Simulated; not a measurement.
Structure data:

```
CELL_PARAMETERS angstrom
2.81117 0.00000 0.00000
-1.40559 2.43454 0.00000
0.00000 0.00000 29.76633
ATOMIC_POSITIONS crystal
O 0.99663 0.99327 0.46823
Ni 0.32997 0.65993 0.50000
O 0.66330 0.32659 0.53177
```

**Describe what this structure looks like.**

The material is NiO$_{2}$. With Z = 1, the cell contains 1 Ni, 2 O. The polyhedra are NiO6 octahedra; they share edges. Around each O lie three Ni in a trigonal pyramidal arrangement at 1.88 Å. Each Ni has six O in a distorted octahedral arrangement at 1.88 Å. The contacts within bonding distance build NiO2 layers parallel to (001).

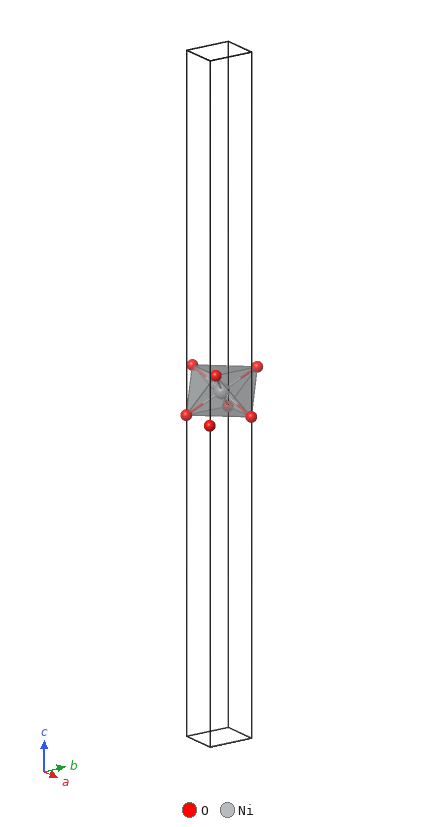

The image is a polyhedral drawing of a crystal, viewed slightly off an axis. The edges of the simulation cell are marked. Some neighbours outside the box are added. Colours: nickel light grey, oxygen red.

Provenance: a structure based on an entry of the Crystallography Open Database, from which a slab or single sheet was cut. The geometry was optimised with the program, DFT PBE+D3(BJ), scalar-relativistic, plane waves, PAW.

Time and hardware: a run of the PBE+D3(BJ) cell relaxation behind this (3 atoms in its input) took 19 s (wall time) on 2 threads of Intel Xeon 6975P-C (Granite Rapids), with a peak memory of 0.57 GiB. The host was shared, so the time is rough. The program was a development build.
